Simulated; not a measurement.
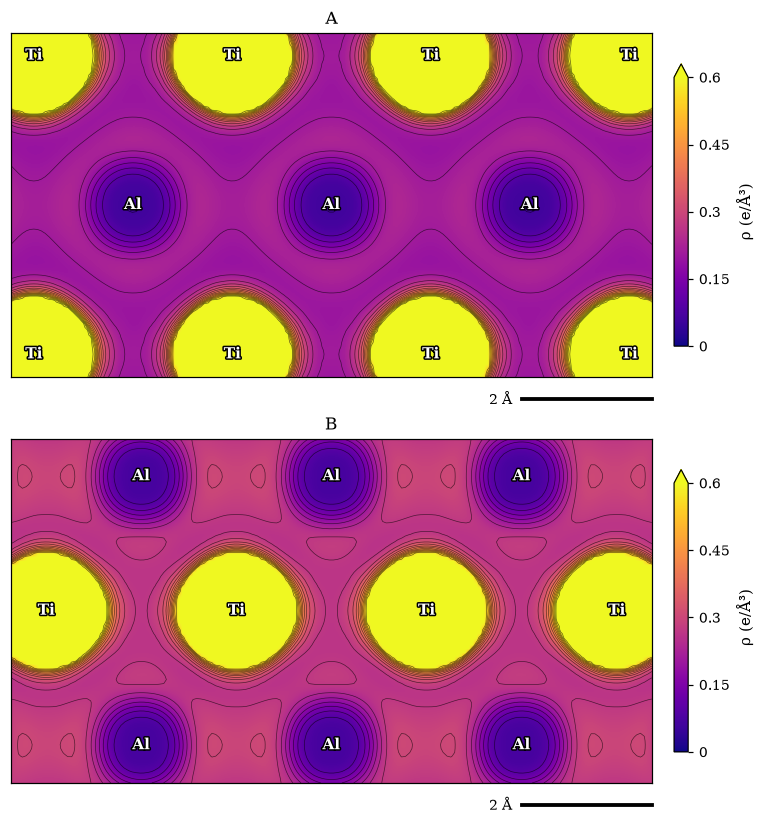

TiAl. The valence charge density (pseudo) of two cells that differ in size and shape, on the (011) plane of each (indices in the axes of the calculation cell), at one length scale and on one colour scale; one has 12.5 and the other 16.0 Å³ an atom.

A structure from a database of computed crystals, not necessarily the ambient phase; computed without spin polarisation.

Level of theory: DFT r2SCAN, scalar-relativistic, plane waves, PAW.

Question: Which panel shows the smaller cell, and what does the compression change?

Answer: Panel B is the smaller cell, by 22 % in volume. From the larger cell to the smaller, the shortest Ti–Al contact goes from 2.76 to 2.53 Å, and the density at its midpoint from 0.2 to 0.26 e/Å³, the ELF there from 0.30 to 0.20; the pressure goes from 0.0 to 47 GPa.

Run times: of two timed runs behind this (r2SCAN single point; inputs of 2 atoms), the shorter needed 8.9 s of wall time and the longer 24 s, on one thread of Arm Neoverse V1. The hosts were shared with other jobs. The program was a development build.
